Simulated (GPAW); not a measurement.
# CuO (Tenorite) (C2/c) in GPAW: reference runs

Reference runs on CuO (Tenorite): the cell as given.

Program: GPAW 26.7.0. These are calculated values, not measurements. Logs are shortened: lines on timing, memory, paths and dates and some standing lists are left out, and cuts for length are marked. The log counts tension as positive stress, the text compression.

## 1. Starting point

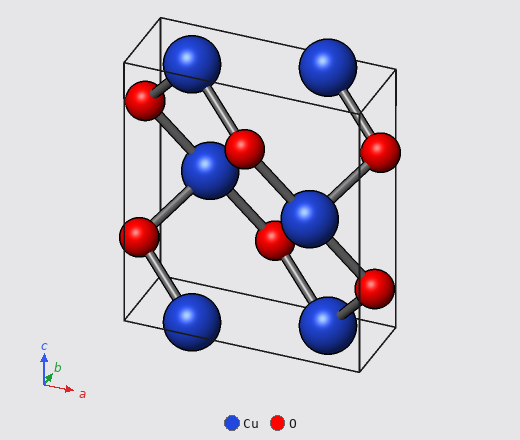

The structure, seen slightly off an axis (copper blue, oxygen red).

## 2. Single point, PBE

run.py

```python
from ase import Atoms
from ase.dft.bandgap import bandgap
from ase.io import write
from ase.units import GPa
from gpaw import GPAW, PW

atoms = Atoms(['Cu', 'Cu', 'O', 'O'],
              cell=[[2.34185, -1.7113, 0.0],
                    [2.34185, 1.7113, 0.0],
                    [-0.8500274268, 0.0, 5.0578693947]],
              scaled_positions=[[0.5, 0.0, 0.5],
                                [0.0, 0.5, 0.0],
                                [0.4184, 0.5816, 0.75],
                                [0.5816, 0.4184, 0.25]],
              pbc=True)

calc = GPAW(mode=PW(800),
            xc='PBE',
            kpts={'size': (10, 10, 5), 'gamma': True},
            occupations={'name': 'fermi-dirac', 'width': 0.05},
            nbands=33,
            convergence={'density': 1e-05, 'energy': 1e-05},
            maxiter=150,
            txt='gpaw.txt')
atoms.calc = calc
energy = atoms.get_potential_energy()
forces = atoms.get_forces()
stress = atoms.get_stress()
calc.write('gs.gpw')
write('result.traj', atoms)
print(f'Energy: {energy:.6f} eV')
print('Forces (eV/A):')
print(forces.round(4))
print('Stress (GPa):', (stress / GPa).round(3))
print('Fermi level:', round(calc.get_fermi_level(), 4), 'eV')
print(f'Gap: {bandgap(calc)[0]:.4f} eV, direct: {bandgap(calc, direct=True)[0]:.4f} eV')
```

Potentials or basis: GPAW PAW data sets (gpaw-data 1.2.1), pw.

The run is started by

```sh
$ OMP_NUM_THREADS=1 python run.py
```

gpaw.txt:

```text
__  _  _
 | _ |_)|_||  |
 |__||  | ||/\| - 26.7.0

Input parameters:
  mode=PW(ecut=800.0),
  convergence={'density': 1e-05, 'energy': 1e-05},
  kpts=MonkhorstPack(size=(10, 10, 5), gamma=True),
  maxiter=150,
  nbands=33,
  occupations=Occupations(name='fermi-dirac', width=0.05),
  xc=XC(name='PBE')

Diagonalizing LCAO Hamiltonian
Converting LCAO to pw mode

          O

       Cu
           O
         Cu

Atoms  # Å, Bohr magnetons
|   | symbol |        x |         y |        z |    initial magnetic moments |
|---|--------|----------|-----------|----------|-----------------------------|
| 0 |     Cu | 0.745911 | -0.855650 | 2.528935 | ( 0.0000,  0.0000,  0.0000) |
| 1 |     Cu | 1.170925 |  0.855650 | 0.000000 | ( 0.0000,  0.0000,  0.0000) |
| 2 |      O | 1.704329 |  0.279284 | 3.793402 | ( 0.0000,  0.0000,  0.0000) |
| 3 |      O | 2.129343 | -0.279284 | 1.264467 | ( 0.0000,  0.0000,  0.0000) |

Unit cell  # Å
| periodic |         x |         y |        z |  lengths |    angles |
|----------|-----------|-----------|----------|----------|-----------|
|      yes |  2.341850 | -1.711300 | 0.000000 | 2.900484 | 97.690119 |
|      yes |  2.341850 |  1.711300 | 0.000000 | 2.900484 | 97.690119 |
|      yes | -0.850027 |  0.000000 | 5.057869 | 5.128800 | 72.314715 |

Number of symmetries: 2
Symmetry operations  # r_c * U_cc + t_c -> r_c
|   | kind |            matrix            |
|---|------|------------------------------|
| 0 |  E   |  1, 0, 0,  0, 1, 0,  0, 0, 1 |
| 1 |  i   | -1, 0, 0,  0,-1, 0,  0, 0,-1 |

BZ-sampling:
  Number of BZ points: 500
  Number of IBZ points: 252

  Monkhorst-Pack size: [10, 10, 5]
  Monkhorst-Pack shift: [0.05, 0.05, 0.0]

K-points  # in reciprocal-cell coordinates
|     |                                coordinates |     weight |
|-----|--------------------------------------------|------------|
|   0 | (  0.00000000,   0.00000000,   0.00000000) | 0.00200000 |
|   1 | (  0.00000000,   0.00000000,   0.20000000) | 0.00400000 |
|   2 | (  0.00000000,   0.00000000,   0.40000000) | 0.00400000 |
|   3 | (  0.00000000,   0.10000000,  -0.40000000) | 0.00400000 |
|   4 | (  0.00000000,   0.10000000,  -0.20000000) | 0.00400000 |
|   5 | (  0.00000000,   0.10000000,   0.00000000) | 0.00400000 |
|   6 | (  0.00000000,   0.10000000,   0.20000000) | 0.00400000 |
|   7 | (  0.00000000,   0.10000000,   0.40000000) | 0.00400000 |
|   8 | (  0.00000000,   0.20000000,  -0.40000000) | 0.00400000 |
|   9 | (  0.00000000,   0.20000000,  -0.20000000) | 0.00400000 |
| ... |                                            |            |
| 251 | (  0.50000000,   0.50000000,   0.40000000) | 0.00400000 |

Plane wave coefficients: 2099
Cutoff: 800.0 eV

Spin-components: 1 (collinear spins)
Bands:           33
Projectors:      22
Spin-degeneracy: 2
Datatype:        complex128

Density:
  Valence electrons: 34.0
  Components: 1
  Grid points: [20 20 35]
  Charge: 0.0  # |e|

Potential:
  Grid points: [20 20 35]

species:
  Cu:
    name:    Copper
    Z:       29.0
    valence: 11
    core:    18
    charge:  0.0  # [|e|]
    compensation charges:
      type: gauss
      rc: 0.33  # [Å]
      lmax: 2
    cutoffs:
      filter: 2.06  # [Å]
      core: 2.43  # [Å]
    projectors
    | kind |    occ | energy [eV] | rcut [Å] |
    |------|--------|-------------|----------|
    |   4s |  1.000 |      -4.609 |    1.164 |
    |   4p |  0.000 |      -0.698 |    1.164 |
    |   3d | 10.000 |      -5.039 |    1.058 |
    |    s |        |      22.603 |    1.164 |
    |    p |        |      26.513 |    1.164 |
    |    d |        |      22.172 |    1.058 |

    Using partial waves for Cu as LCAO basis

  O:
    name:    Oxygen
    Z:       8.0
    valence: 6
    core:    2
    charge:  0.0  # [|e|]
    compensation charges:
      type: gauss
      rc: 0.21  # [Å]
      lmax: 2
    cutoffs:
      filter: 1.17  # [Å]
      core: 0.83  # [Å]
    projectors
    | kind |    occ | energy [eV] | rcut [Å] |
    |------|--------|-------------|----------|
    |   2s |  2.000 |     -23.961 |    0.688 |
    |   2p |  4.000 |      -9.029 |    0.598 |
    |    s |        |       3.251 |    0.688 |
    |    p |        |      18.182 |    0.598 |
    |    d |        |       0.000 |    0.619 |

    Using partial waves for O as LCAO basis

Reference energy: -94124.608285  # eV

eigensolver:
  PPCG
  Converge bands: occupied
  niter=2

density mixing:
  MSR1-Mixer
  Pratt-step length: 0.05
  Maximum mixing coefficient: 0.75
  Old densities: 10
  SVD Regularization: 0.005
  Good broyden scale: 1.0
  Trust region scale: 1.0
  Backstep threshold: 4.0
  History deletion threshold: 6.0
  Fourier metric: weight=20.0, sigma=0.015

occupation numbers:
  Fermi-Dirac:
    width: 0.0500  # eV

poisson solver:
  ecut: 6400.0  # eV

xc functional:
  name: PBE with 2 nearest neighbor stencil

convergence criteria:
- Maximum integral of absolute [dens]ity change: 1e-05 electrons / valence electron
- Maximum [total energy] change in last 3 cyles: 1e-05 eV / valence electron
- Maximum integral of absolute [eigenst]ate change: 4e-08 eV^2 / valence electron
maximum number of iterations: 150

SCF iterations
|iter     | |      energy | eigst |  dens |
|---------|-|-------------|-------|-------|
|iter:   1| |  -25.868688 | +0.20 |       |
|iter:   2| |  -23.368724 | -1.83 | -0.89 |
|iter:   3| |  -19.877036 | -1.21 | -0.99 |
|iter:   4| |  -19.830925 | -3.30 | -1.59 |
|iter:   5| |  -20.007728 | -2.79 | -1.73 |
|iter:   6| |  -19.796679 | -2.89 | -1.52 |
|iter:   7| |  -19.792624 | -3.64 | -2.40 |
|iter:   8| |  -19.792419 | -5.22 | -2.80 |
|iter:   9| |  -19.792435c| -5.96 | -3.20 |
|iter:  10| |  -19.792434c| -6.69 | -3.64 |
|iter:  11| |  -19.792433c| -8.06c| -4.43 |
|iter:  12| |  -19.792433c| -8.23c| -5.08c|

Converged in 12 steps
Energy contributions relative to reference atoms: (reference = -94124.608285)

Energy contributions:
  Kinetic:           2.218274
  Coulomb:          -7.469395
  Zero:              0.628706
  External:          0.000000
  Xc:              -15.160404
  Entropy:          -0.019228
  Spinorbit:         0.000000
  ----------------------------
  Free energy:     -19.802047
  Extrapolated:    -19.792433

dipole moment: (-8.311200, -0.000000, -10.965194)  # |e|*Ang

Fermi level: 6.547
Eigenvalues  # (at kpt = [0.000, 0.000, 0.000])
| band index |      eig [eV] | occ [0-2] |
|------------|---------------|-----------|
|          0 |       -13.381 |     2.000 |
|        ... |               |           |
|          8 |         3.469 |     2.000 |
|          9 |         3.560 |     2.000 |
|         10 |         3.869 |     2.000 |
|         11 |         3.916 |     2.000 |
|         12 |         4.148 |     2.000 |
|         13 |         4.314 |     2.000 |
[... 8 lines left out ...]
|         22 |        22.255 |     0.000 |
|         23 |        22.986 |     0.000 |
|        ... |               |           |
|         32 |        30.110 |     0.000 |

No gap
No difference between direct/indirect transitions

Forces  # eV/Ang
|        x |        y |        z |
|----------|----------|----------|
|  0.00000 |  0.00000 |  0.00000 |  # Cu   0
|  0.00000 |  0.00000 |  0.00000 |  # Cu   1
| -0.00001 | -0.17494 | -0.00009 |  # O    2
|  0.00001 |  0.17494 |  0.00009 |  # O    3

Stress tensor  # eV/Ang^3
|         x |         y |         z |
|-----------|-----------|-----------|
| -0.049534 | -0.000000 |  0.009783 |
| -0.000000 | -0.050901 | -0.000000 |
|  0.009783 | -0.000000 | -0.047356 |

# Writing to gs.gpw (mode='')
```

Run time: 5 min. Hardware: 1 thread of Arm Neoverse V2, shared host; peak memory 0.55 GiB.

Results:

* Free energy: -19.8020 eV
* Pressure: 7.9 GPa
* Largest force: 0.175 eV/Å
* Band gap on the k mesh: none (metal or under the smearing width)

Forces on the atoms (eV/Å):
```
Cu   0.000  0.000  0.000
Cu   0.000  0.000  0.000
O    0.000 -0.175  0.000
O    0.000  0.175  0.000
```

Stress tensor (GPa, compression positive):
```
 7.94  0.00 -1.57
 0.00  8.16  0.00
-1.57  0.00  7.59
```

Caveat: the run has no spin polarisation, which matters if the crystal is magnetic; semilocal functionals often make such compounds metallic where correlation or magnetic order opens a gap, which also shifts bond lengths. With open d or f shells a metallic result of PBE can be an artefact of self-interaction; +U or a hybrid may open a gap.
